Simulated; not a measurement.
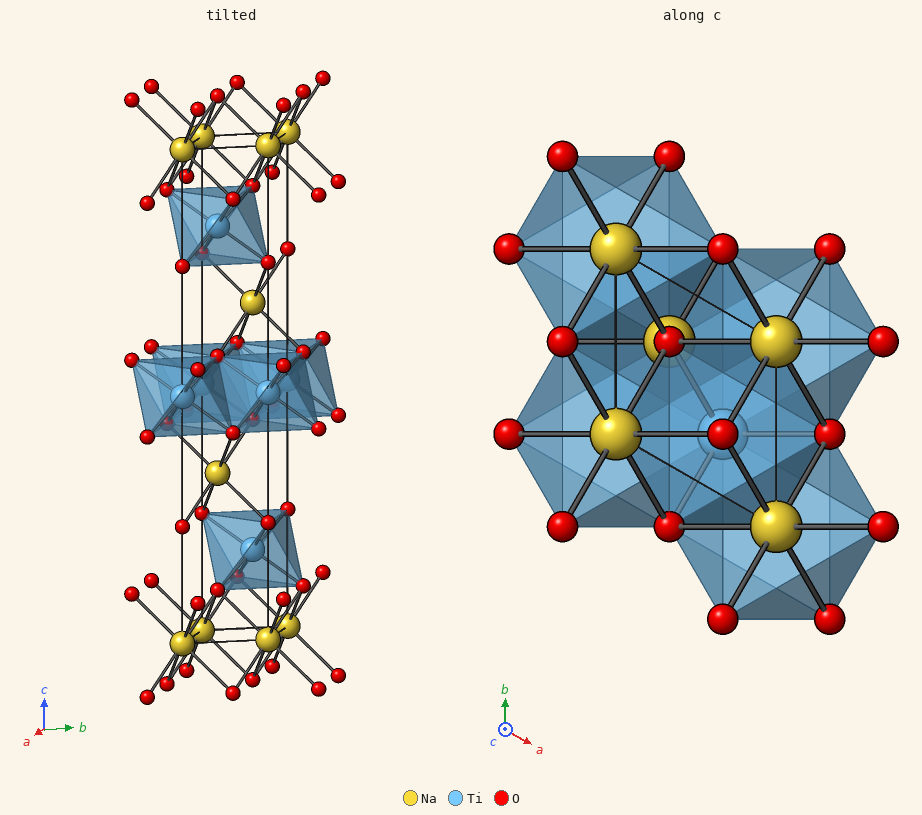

An orthographic polyhedral view of the structure, slightly off an axis and along the c axis. Thin lines show the conventional unit cell, with boundary atoms drawn in all their periodic places. Some neighbours outside the box are added. Cell: a = 2.95 Å, b = 2.95 Å, c = 16.44 Å, α = 90.00°, β = 90.00°, γ = 120.00°.

Its origin is a structure listed in the Materials Project. Earlier steps of the study may have refined or changed the cell and positions. The program was used for an electronic-structure calculation on it.

### Summary of the structure:

Formula: NaTiO$_{2}$. It belongs to space group R-3m (No. 166) and has a rhombohedral (trigonal R) lattice. Its structure type: α-NaFeO₂ type. With Z = 3, the cell contains 3 Na, 3 Ti, 6 O. The polyhedra are TiO6 octahedra; they share edges. Na is linked to six O in a distorted octahedral arrangement at about 2.3 Å. The neighbours of Ti are six O in an octahedral arrangement at about 2.1 Å. Each O atom is coordinated by three Ti and three Na in a distorted octahedral arrangement (about 2.1 Å to Ti, 2.3 Å to Na). Some metal-metal contacts may not be counted.

Results below were computed with DFT PBEsol, scalar-relativistic, plane waves, PAW; the settings were a cutoff energy of 420 eV, k-points about 0.14 Å⁻¹ apart, Gaussian smearing of 0.1 eV, no spin polarisation.

### Does it come out as a metal, or with a gap?

No gap: in this calculation bands cross the Fermi level.

### What are the atomic charges by Bader's partition?

Na +0.84 e; Ti +1.87 e; O -1.36 e.

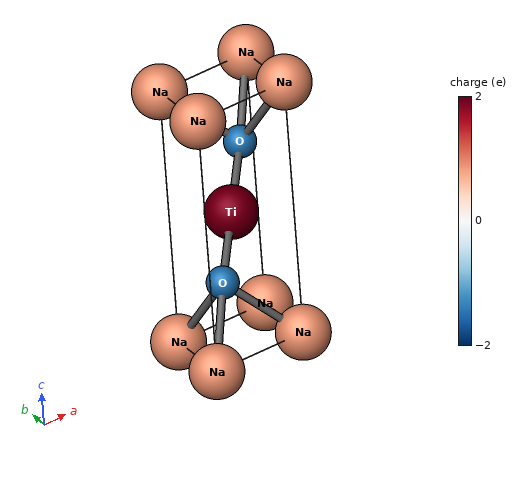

The atoms coloured by those charges. The run's cell of 4 atoms is drawn in a reduced setting, so axes and origin can differ from the first picture.

### Do the forces and the stress vanish for this geometry?

Yes. All forces vanish to within 0.01 eV/Å. The pressure is 0.0 GPa, close to zero.

A run of the calculation behind this (4 atoms in its input, 2 SCF iterations) took 1.7 min of wall time on one thread of Intel Xeon Platinum 8488C (Sapphire Rapids), with a peak memory of 1.3 GiB. The command was `dft run input.yaml --threads 1 --pin off --max-ram 2560MiB --backend cpu --events-out ev --progress --plain --runs-dir out`. The host was shared, so the time is rough. The program was a development build.
